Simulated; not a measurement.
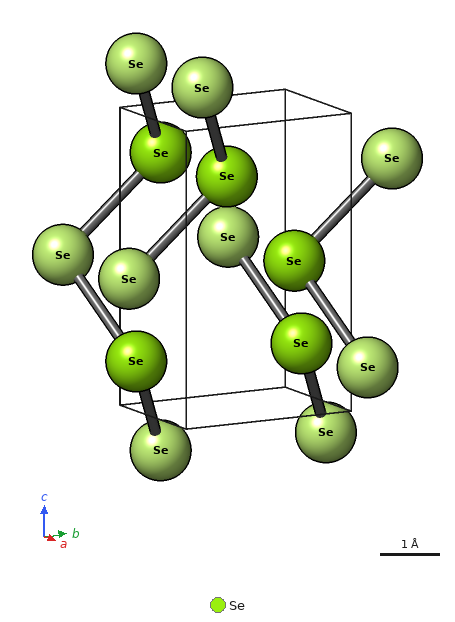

Fig. 1: The input geometry (ball-and-stick view of the cell of the calculation, seen slightly off an axis; neighbours outside the cell are drawn fainter). Near neighbours in the crystal (not all of them lie inside the picture): Se has 2 Se at 2.44 Å.

**Geometry relaxation, with input and output: Se**

The run: geometry relaxation of Se (3 atoms in the cell). Method and program: DFT PBE+D3(BJ), scalar-relativistic, plane waves, PAW, no spin polarisation.

The structure derives from an entry of the Crystallography Open Database.

The input:
```yaml
crystal:
  lattice:
    - [4.0755345466, 0.0, 0.0]
    - [-2.0377672733, 3.5295164514, 0.0]
    - [0.0, 0.0, 5.1213117973]
  atoms:
    - { symbol: Se, position: [0.2464234775, 0.0, 0.1666666667] }
    - { symbol: Se, position: [0.0, 0.2464234775, 0.8333333333] }
    - { symbol: Se, position: [0.7535765225, 0.7535765225, 0.5] }
basis:
  ecutwfc: 420
kpoints:
  mp_grid: { grid: [12, 12, 8] }
hamiltonian:
  xc: pbe
  dispersion: d3bj
scf:
  occupations: { method: gaussian, width: 0.02 }
output:
  forces: true
  stress: true
  eigenvalues: true
  write_density: true
  write_potential: true
  elf: true
  volumetric_format: npy
relax:
  adjacent_minimum: "off"
  f_tol: 0.005
  max_steps: 80
  cell: { stress_tol: 0.05 }
```

Machine: 2 threads of Arm Neoverse N1, 24 GiB of memory available, shared host.

Run as:
```bash
dft run input.yaml --threads 2 --pin off --max-ram 5120MiB --backend cpu --events-out ev --progress --plain --runs-dir out
```

Log:
```
Engine: dft, aarch64-unknown-linux-gnu
Pseudopotentials: kind: paw
Pseudopotential: Se, paw, valence charge 16, recommended cutoff 420 eV (normal), Se.paw
Functional definition: PBE
  parameter kappa = 0.804
  parameter beta = 0.06672455060314922
  exchange = pbe_x(kappa = kappa, mu = beta*pi^2/3)
  correlation = pbe_c(beta = beta)
Crystal: 3 atoms, lattice volume = 73.668 Å³
Basis set: ecut = 420 eV, 1421 PW (Γ), exchange–correlation on 60×60×72 points (8 copies of the dense FFT grid, shifted against one another)
Bands: 29, of which v1, the nominal top of the filled ones, is band 24 counted from 1 (23 counted from 0)
Symmetry: 6 space group operations
Space group: P3221 (ITA 154), of the structure as read, at distance tolerance 4.2e-5 Å
k-points: 131 of 1152 (time reversal used)
Non-local potential: Se, projectors of the file, l = 0: 2, l = 1: 2, l = 2: 3, l = 3: 1
PAW form: soft (Blöchl's): semilocal exchange-correlation on the pseudo side does not see the compensation charge
PAW one-centre angular grid: Se, 590 points (default); XC on 64 Gauss nodes
Initial density: superposition of atomic densities (neutral atoms: chi_scale 0, normalization atom), corrected by the library's trained network
Initial wavefunctions: pseudopotential atomic-orbital guess
Functional: x = pbe(κ = 0.804, μ = 0.2195149727645171), c = pbe(β = 0.06672455060314922)
SCF iter   1: F=—  HF=-16408.218264 eV  |F-HF|=—  |Δ(HF+E_count)|=         —  Δρ=1.90e-3  dr2=1.80e-3  ethr=1.77e-3  ⟨swp⟩=6.3  Hψ=16374  notcnv=0
preconditioner: auto → Resta (q_TF=auto, 2.540 Å⁻¹)  ε∞=4.1  [insulator: Δε(μ)=0.526 eV  Ē_g=10.416 eV  σ=0.020 eV  W_gap=1.00  n_scr=22 (ndim 8)  ℏωp=18.4 eV  f_vac=0.045  D(μ)=0.00/eV (n_scr^D=0)  ε∞_Penn≈4.1]
SCF iter   2: F=—  HF=-16408.218521 eV  |F-HF|=—  |Δ(HF+E_count)|=   2.57e-4  Δρ=1.09e-3  dr2=6.39e-4  ethr=3.75e-6  ⟨swp⟩=2.7  Hψ=7261  notcnv=0  defer=131
SCF iter   3: F=—  HF=-16408.218875 eV  |F-HF|=—  |Δ(HF+E_count)|=   3.55e-4  Δρ=1.61e-4  dr2=1.69e-5  ethr=1.33e-6  ⟨swp⟩=2.0  Hψ=5371  notcnv=0  defer=131
SCF iter   4: F=—  HF=-16408.218846 eV  |F-HF|=—  |Δ(HF+E_count)|=   2.94e-5  Δρ=8.28e-5  dr2=3.19e-6  ethr=3.52e-8  ⟨swp⟩=2.0  Hψ=6812  notcnv=0  defer=131
SCF iter   5: F=—  HF=-16408.218850 eV  |F-HF|=—  |Δ(HF+E_count)|=   4.43e-6  Δρ=2.10e-5  dr2=5.04e-7  ethr=6.65e-9  ⟨swp⟩=2.0  Hψ=4847  notcnv=0  defer=131
SCF iter   6: F=-16408.218851 eV  HF=-16408.218851 eV  |F-HF|=4.94e-9  |Δ(HF+E_count)|=   2.97e-7  Δρ=7.12e-6  dr2=5.08e-8  ethr=2.08e-10  ⟨swp⟩=11.1  Hψ=27374  notcnv=0
SCF 1 converged in 6 iterations: F = -16408.218851 eV  dr2 = 5.08e-8
  Residual-converged pass: ⟨swp⟩=1.0  Hψ=4325  notcnv=0  max |occ|·‖R‖ = 7.0e-9 eV (tolerance 1.0e-8 eV)  dr2=5.08e-8  dr2_onsite=1.36e-8  max |Δocc| = 2.6e-87
  greatest PAW one-centre occupation: 1.000 electrons in one spin orbital (limit 2), on the Se atom at site 0 (counted from 0), in its partial waves of l = 2
relax step   1: F+E_penalty+E_count = -16408.21885055 eV  Δ(F+E_penalty+E_count) = +0.000e0 eV  max|allowed force component| = 2.251e-2 eV/Å  Δτ_max = 0.0000 Å  P = +0.082 GPa  Ω = 73.668 Å³  (6 SCF iters, dr2 threshold 1.00e-7 eV, accepted)
Crystal: 3 atoms, lattice volume = 73.627 Å³
Initial density: handed on by an earlier stage of this run
Initial wavefunctions: those handed on with the density
iter 1 solved again at ethr=1.57e-8 eV; its pass at ethr=3.10e-3 eV (dr2=7.52e-6 eV) is discarded
SCF iter   1: F=—  HF=-16408.218985 eV  |F-HF|=—  |Δ(HF+E_count)|=         —  Δρ=1.14e-4  dr2=6.59e-6  ethr=1.57e-8  ⟨swp⟩=2.5  Hψ=18235  notcnv=0
preconditioner: auto → Resta (q_TF=auto, 2.541 Å⁻¹)  ε∞=4.1  [insulator: Δε(μ)=0.525 eV  Ē_g=10.404 eV  σ=0.020 eV  W_gap=1.00  n_scr=22 (ndim 8)  ℏωp=18.4 eV  f_vac=0.042  D(μ)=0.00/eV (n_scr^D=0)  ε∞_Penn≈4.1]
SCF iter   2: F=—  HF=-16408.218957 eV  |F-HF|=—  |Δ(HF+E_count)|=   2.83e-5  Δρ=6.11e-5  dr2=2.00e-6  ethr=1.37e-8  ⟨swp⟩=2.0  Hψ=6943  notcnv=0
SCF iter   3: F=—  HF=-16408.218957 eV  |F-HF|=—  |Δ(HF+E_count)|=   1.86e-7  Δρ=1.07e-5  dr2=9.89e-8  ethr=4.16e-9  ⟨swp⟩=2.0  Hψ=4941  notcnv=0
SCF iter   4: F=-16408.218957 eV  HF=-16408.218957 eV  |F-HF|=6.54e-9  |Δ(HF+E_count)|=   3.13e-8  Δρ=4.08e-6  dr2=8.54e-9  ethr=1.33e-10  ⟨swp⟩=7.2  Hψ=24238  notcnv=0
SCF 2 converged in 4 iterations: F = -16408.218957 eV  dr2 = 8.54e-9
  Residual-converged pass: ⟨swp⟩=1.0  Hψ=4323  notcnv=0  max |occ|·‖R‖ = 7.0e-9 eV (tolerance 1.0e-8 eV)  dr2=8.54e-9  dr2_onsite=1.13e-9  max |Δocc| = 3.1e-86
  greatest PAW one-centre occupation: 1.000 electrons in one spin orbital (limit 2), on the Se atom at site 2 (counted from 0), in its partial waves of l = 2
relax step   2: F+E_penalty+E_count = -16408.21895654 eV  Δ(F+E_penalty+E_count) = -1.060e-4 eV  max|allowed force component| = 7.067e-3 eV/Å  Δτ_max = 0.0017 Å  P = +0.006 GPa  Ω = 73.627 Å³  energy of the carried Pulay correction = +2.537e-6 eV  (4 SCF iters, dr2 threshold 6.40e-8 eV, accepted)
Crystal: 3 atoms, lattice volume = 73.435 Å³
iter 1 solved again at ethr=1.97e-8 eV; its pass at ethr=3.10e-3 eV (dr2=9.44e-6 eV) is discarded
SCF iter   1: F=—  HF=-16408.219034 eV  |F-HF|=—  |Δ(HF+E_count)|=         —  Δρ=1.47e-4  dr2=9.12e-6  ethr=1.97e-8  ⟨swp⟩=3.3  Hψ=20679  notcnv=0
preconditioner: auto → Resta (q_TF=auto, 2.542 Å⁻¹)  ε∞=4.1  [insulator: Δε(μ)=0.517 eV  Ē_g=10.404 eV  σ=0.020 eV  W_gap=1.00  n_scr=22 (ndim 8)  ℏωp=18.4 eV  f_vac=0.041  D(μ)=0.00/eV (n_scr^D=0)  ε∞_Penn≈4.1]
SCF iter   2: F=—  HF=-16408.219004 eV  |F-HF|=—  |Δ(HF+E_count)|=   2.91e-5  Δρ=8.09e-5  dr2=2.90e-6  ethr=1.90e-8  ⟨swp⟩=1.0  Hψ=3799  notcnv=0
SCF iter   3: F=—  HF=-16408.219005 eV  |F-HF|=—  |Δ(HF+E_count)|=   6.31e-7  Δρ=8.64e-6  dr2=4.49e-8  ethr=6.04e-9  ⟨swp⟩=2.0  Hψ=4978  notcnv=0
SCF iter   4: F=—  HF=-16408.219005 eV  |F-HF|=—  |Δ(HF+E_count)|=   8.54e-9  Δρ=4.65e-6  dr2=1.11e-8  ethr=9.35e-11  ⟨swp⟩=2.0  Hψ=6943  notcnv=0
SCF iter   5: F=-16408.219005 eV  HF=-16408.219005 eV  |F-HF|=3.46e-10  |Δ(HF+E_count)|=   7.25e-9  Δρ=6.74e-7  dr2=3.68e-10  ethr=6.50e-12  ⟨swp⟩=6.4  Hψ=20053  notcnv=0
SCF 3 converged in 5 iterations: F = -16408.219005 eV  dr2 = 3.68e-10
  greatest PAW one-centre occupation: 1.000 electrons in one spin orbital (limit 2), on the Se atom at site 1 (counted from 0), in its partial waves of l = 2
relax step   3: F+E_penalty+E_count = -16408.21900510 eV  Δ(F+E_penalty+E_count) = -4.856e-5 eV  max|allowed force component| = 1.098e-3 eV/Å  Δτ_max = 0.0024 Å  P = +0.015 GPa  Ω = 73.435 Å³  energy of the carried Pulay correction = +1.428e-5 eV  (5 SCF iters, dr2 threshold 3.12e-9 eV, accepted)
Initial wavefunctions: pseudopotential atomic-orbital guess (no wavefunctions were taken with the density)
iter 1 solved again at ethr=1.78e-7 eV; its pass at ethr=3.10e-3 eV (dr2=8.54e-5 eV) is discarded
SCF iter   1: F=—  HF=-16408.219019 eV  |F-HF|=—  |Δ(HF+E_count)|=         —  Δρ=2.66e-6  dr2=1.26e-9  ethr=1.78e-7  ⟨swp⟩=2.9  Hψ=24517  notcnv=0
eigensolver tolerance schedule: the retry pair's looser diagonalisation over-reported the residual by 67635.64 of it (diagonalisation noise at an unbounded share of the residual, at the tolerance the schedule requests for it); recorded, not acted on — ethr = c·dr2/N_el stays at c = 1.0e-1
SCF iter   2: F=—  HF=-16408.218991 eV  |F-HF|=—  |Δ(HF+E_count)|=   2.76e-5  Δρ=1.48e-6  dr2=4.60e-10  ethr=2.63e-12  ⟨swp⟩=3.1  Hψ=9431  notcnv=0
SCF iter   3: F=—  HF=-16408.218991 eV  |F-HF|=—  |Δ(HF+E_count)|=  8.00e-10  Δρ=3.47e-7  dr2=5.13e-11  ethr=1.00e-12  ⟨swp⟩=2.1  Hψ=5263  notcnv=0
SCF iter   4: F=-16408.218991 eV  HF=-16408.218991 eV  |F-HF|=1.46e-11  |Δ(HF+E_count)|=  4.73e-11  Δρ=7.99e-8  dr2=5.51e-12  ethr=1.00e-12  ⟨swp⟩=5.1  Hψ=16987  notcnv=0
SCF 4 converged in 4 iterations: F = -16408.218991 eV  dr2 = 5.51e-12
relax step   4: F+E_penalty+E_count = -16408.21899105 eV  Δ(F+E_penalty+E_count) = +1.405e-5 eV  max|allowed force component| = 1.092e-3 eV/Å  Δτ_max = 0.0000 Å  P = +0.016 GPa  Ω = 73.435 Å³  stress off target by 3.29e-2 GPa  SCF on the basis re-selected at this cell (its energy is not comparable with the rows above)  (4 SCF iters)
```

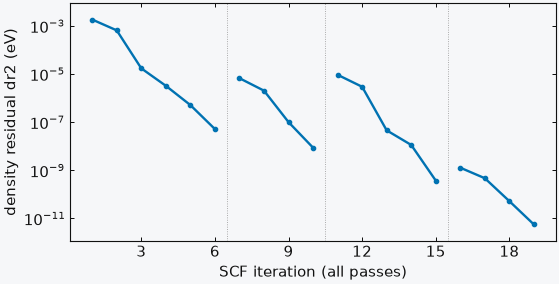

Fig. 2: Convergence of the self-consistent field: density residual dr2 against the SCF iteration. The dotted lines part the SCF passes of the relaxation: geometry steps, rejected trials and re-solves on a re-selected basis. The passes take 6, 4, 5 and 4 iterations.

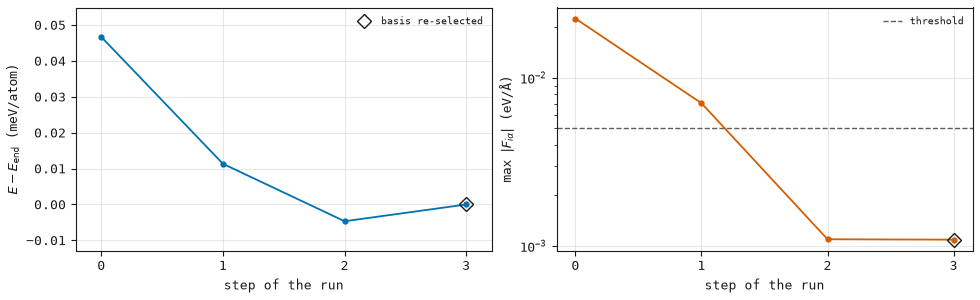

Fig. 3: Progress of the relaxation, step by step (the first geometry is step 0 here and step 1 in the log). The largest moves relative to the cell, 0.004 Å, are those of Se1, Se2 and Se3. The energy falls by 0.1 meV per atom in 2 geometry steps. Largest force component: 0.023 eV/Å at the start, 0.0011 eV/Å at the end. The pressure goes from 0.08 to 0.02 GPa. A last SCF at the same geometry on a re-selected plane-wave basis shifts the energy by +0.0 meV per atom. (Atoms are counted from 1 in the order of the input.)

```
basis re-selected at this cell: Δ(F+E_penalty+E_count) = +1.405e-5 eV, ΔP = +0.000 GPa vs the last step (what re-selecting the basis moved, of the pressure what is left beyond the Pulay correction that the steps carried, after the strain that the cell walked since its last selection, with what the two solves' SCF thresholds leave and, on support functions, any second-order correction that the steps lacked; it is no measure of the basis error at this ecutwfc). This SCF's stress stands 3.29e-2 GPa from its target on what of the cell is left free (relax.cell.stress_tol is 5.00e-2 GPa) and its largest allowed force component is 1.09e-3 eV/Å (relax.f_tol is 5.00e-3 eV/Å): within both
SCF converged after 4 iterations
Free energy (F): -16408.218991 eV
Harris-Foulkes:  -16408.218991 eV  (|F-HF|=1.46e-11)
Internal energy: -16408.218991 eV  (E = F + TS)
E sigma→0 (E₀):  -16408.218991 eV
Fermi energy:    8.648162 eV
--- Per-component energies (eV) ---
  E_band       = -1161.022503
  E_kinetic    = 351.597123
  E_local      = -7191.644930  (includes V_loc(G=0)·N_el)
  E_nonlocal   = -1782.897359
  E_hartree    = 3551.120727
  E_xc         = -311.204017
  E_vxc        = -292.574285  (∫ρ·V_xc dr)
  E_paw        = -5736.078186  (= ΣΔE_a)
  E_vpaw       = 652.257300  (= ΣTr[D̂ρ^β])
  E_aug_tail   = -0.001799  (compensation charges beyond the density's cutoff)
  E_ewald      = -5288.040878
  E_disp       = -1.069672  (pairwise vdW)
  E_smearing   = -0.000000  (= −TS)
  E_closure    = 0.000000  (closes the sum)
  Σ components = -16408.218991   (vs F -16408.218991, Δ=0.00e0)
--- Forces (eV/Å), atoms counted from 1 ---
  atom   1  Se    -0.00109193    -0.00000000    -0.00000000
  atom   2  Se     0.00054597    -0.00094564     0.00000000
  atom   3  Se     0.00054597     0.00094564    -0.00000000
  max |Σ_I F_I| component: 5.31e-17 eV/Å
--- Stress (GPa, compression-positive) ---
        0.006811      -0.000000      -0.000000
       -0.000000       0.006811      -0.000000
       -0.000000      -0.000000       0.032932
  P = ⅓ Tr σ = 0.0155 GPa (0.155 kbar)
--- Band table (eV; the first three rows and the last of 131) ---
  k-point 0: bands = ["-40.0065", "-40.0065", "-39.9788", "-39.9746", "-39.9746", "-39.9369", "-39.8150", "-39.8109", "-39.8109", "-39.7713", "-39.7713", "-39.7698", "-39.7393", "-39.7221", "-39.7221", "-7.5756", "-3.5345", "-3.5345", "4.7425", "4.9372", "4.9372", "6.5169", "6.5169", "7.8529", "9.8530", "9.8530", "10.4379", "14.8100", "14.8100"]
  k-point 1: bands = ["-40.0122", "-40.0000", "-39.9791", "-39.9771", "-39.9713", "-39.9383", "-39.8149", "-39.8119", "-39.8100", "-39.7717", "-39.7709", "-39.7698", "-39.7387", "-39.7240", "-39.7207", "-7.5050", "-4.3764", "-2.6886", "4.5933", "4.7886", "5.2054", "6.4881", "6.6312", "7.7948", "9.7404", "9.7493", "10.2672", "14.8406", "15.1056"]
  k-point 2: bands = ["-40.0168", "-39.9937", "-39.9801", "-39.9788", "-39.9669", "-39.9421", "-39.8147", "-39.8127", "-39.8092", "-39.7721", "-39.7705", "-39.7698", "-39.7371", "-39.7263", "-39.7197", "-7.2942", "-5.1657", "-1.9159", "4.2107", "4.9178", "5.3695", "6.5643", "6.7953", "7.6221", "9.5023", "9.5453", "9.8980", "14.5746", "15.5957"]
  k-point 130: bands = ["-40.0203", "-39.9841", "-39.9841", "-39.9796", "-39.9546", "-39.9546", "-39.8143", "-39.8143", "-39.8080", "-39.7735", "-39.7694", "-39.7694", "-39.7343", "-39.7343", "-39.7149", "-5.6591", "-5.6591", "-2.8807", "2.4830", "2.9329", "2.9329", "7.2406", "8.3715", "8.3715", "8.9061", "10.6133", "10.6133", "15.5688", "16.9378"]
--- Relaxed structure (3 steps of the walk, 3 accepted, 1 SCFs on fresh bases) ---
  F+E_penalty+E_count = -16408.21899105 eV   max|allowed force component| = 1.092e-3 eV/Å   (the final SCF, on the basis selected at the relaxed cell)
  cell:  # Å, volume = 73.4353 Å³
    - [4.066387762847749, -3.994448088188222e-33, -4.798404099454842e-19]
    - [-2.0331938814238746, 3.521595104264323, 2.399202049727447e-19]
    - [-6.02966880580146e-19, 3.764563988547459e-33, 5.128102213699729]
  atoms:
    - { symbol: Se, position: [0.24744410882610524, 8.19150677755193e-20, 0.16666666666666669] }
    - { symbol: Se, position: [-2.7632008354022863e-17, 0.24744410882610518, 0.8333333333333335] }
    - { symbol: Se, position: [0.7525558911738945, 0.7525558911738945, 0.49999999999999994] }
```

Trajectory as extended XYZ (Å, eV, eV/Å), 4 frames, from step=1 to step=4:
```
3
Lattice="4.0755 0.0000 0.0000 -2.0378 3.5295 0.0000 0.0000 0.0000 5.1213" Properties=species:S:1:pos:R:3:forces:R:3 step=1 energy=-16408.21885 pressure_GPa=0.08
Se    1.0043    0.0000    0.8536    0.0225   0.0000   0.0000
Se   -0.5022    0.8698    4.2678   -0.0113   0.0195   0.0000
Se    1.5356    2.6598    2.5607   -0.0113  -0.0195   0.0000
3
Lattice="4.0729 0.0000 0.0000 -2.0364 3.5272 0.0000 0.0000 0.0000 5.1252" Properties=species:S:1:pos:R:3:forces:R:3 step=2 energy=-16408.21896 pressure_GPa=0.01
Se    1.0054    0.0000    0.8542    0.0071   0.0000   0.0000
Se   -0.5027    0.8707    4.2710   -0.0035   0.0061   0.0000
Se    1.5337    2.6565    2.5626   -0.0035  -0.0061   0.0000
3
Lattice="4.0664 0.0000 0.0000 -2.0332 3.5216 0.0000 0.0000 0.0000 5.1281" Properties=species:S:1:pos:R:3:forces:R:3 step=3 energy=-16408.21900 pressure_GPa=0.02
Se    1.0062    0.0000    0.8547   -0.0011   0.0000   0.0000
Se   -0.5031    0.8714    4.2734    0.0005  -0.0010   0.0000
Se    1.5301    2.6502    2.5641    0.0005   0.0010   0.0000
3
Lattice="4.0664 0.0000 0.0000 -2.0332 3.5216 0.0000 0.0000 0.0000 5.1281" Properties=species:S:1:pos:R:3:forces:R:3 step=4 energy=-16408.21899 pressure_GPa=0.02
Se    1.0062    0.0000    0.8547   -0.0011   0.0000   0.0000
Se   -0.5031    0.8714    4.2734    0.0005  -0.0009   0.0000
Se    1.5301    2.6502    2.5641    0.0005   0.0009   0.0000
```

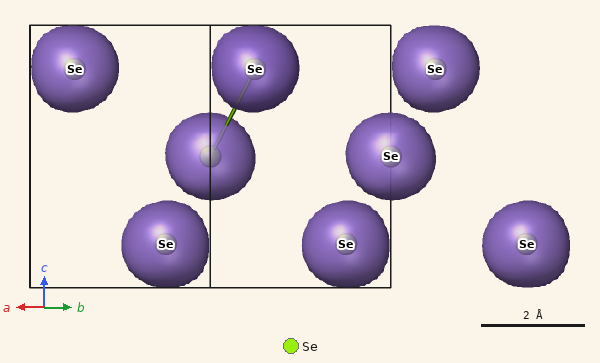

Fig. 4: Isosurface of the valence pseudo-density at 0.8 e/Å³ (purple), seen along [110]. Sticks mark near contacts. The outline is the cell set on symmetry axes. At this value the density breaks into separate islands; it holds about 75 % of the electrons treated as valence. It is pinched off along the Se–Se (2.44 Å) contacts. On the grid the lowest density along these lines, outside the cores, is 0.58 e/Å³ (Se–Se, 2.44 Å). The plotted fields are those of the smooth pseudo-waves, so they aren't physical inside the PAW spheres.

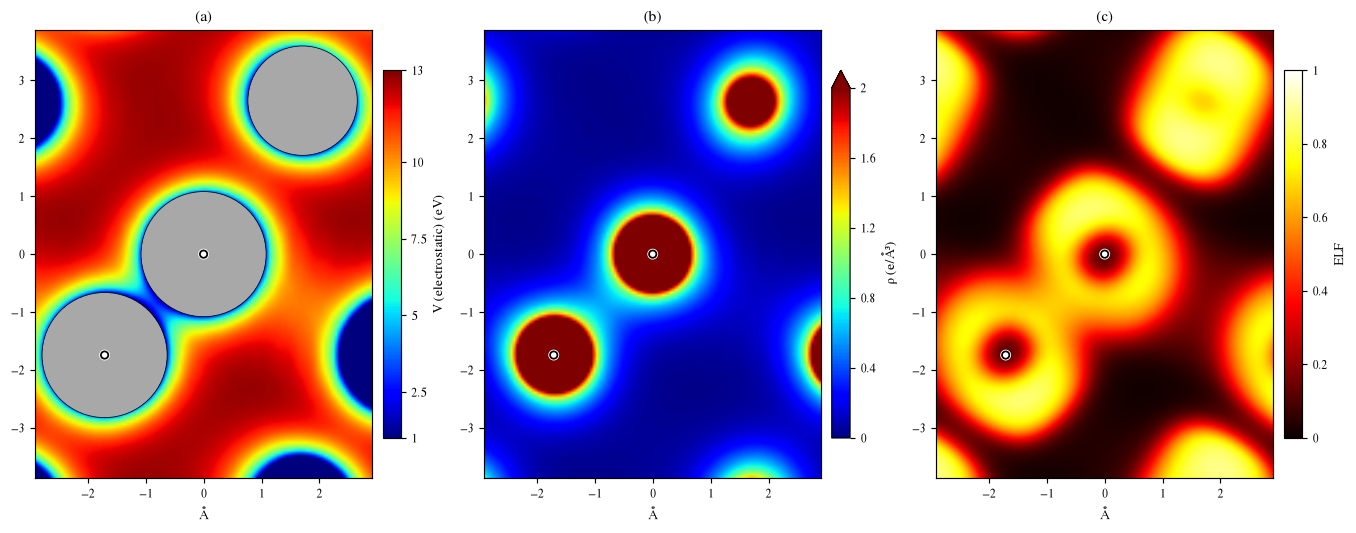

Fig. 5: (a) electrostatic potential energy of an electron; (b) valence electron density; (c) electron localisation function on the (110) plane of the conventional cell. Circles mark the nuclei in the plane (Se). Grey discs, where drawn, cover atomic cores. Se–Se (2.44 Å): ρ at the midpoint is about 0.58 e/Å³; the ELF peaks at about 0.70 between the atoms. Away from the nuclei the density in this plane falls to 0.02 e/Å³ at its lowest. Outside the cores the potential energy rises away from the atoms and is highest about 2.4 Å from the nearest atoms; outside the discs it spans about 12 eV, and its zero is arbitrary.

Key numbers:

| quantity | value |
| --- | --- |
| outcome | converged |
| space group (tolerance 0.01 Å) | P3₂21 (154) |
| electrons treated | 48 |
| free energy | −16408.2190 eV |
| Fermi energy | 8.648 eV |
| gap on the k-point mesh | 0.52 eV |
| pressure | 0.02 GPa |
| final volume | 73.44 Å³ |
| largest force (length of the vector) at the end | 0.001 eV/Å |
| final cell | a = 4.066 Å, b = 4.066 Å, c = 5.128 Å, α = 90.00°, β = 90.00°, γ = 120.00° |
| wall time | 83 s (CPU time 2.8 min) |
| peak memory | 0.49 GiB |
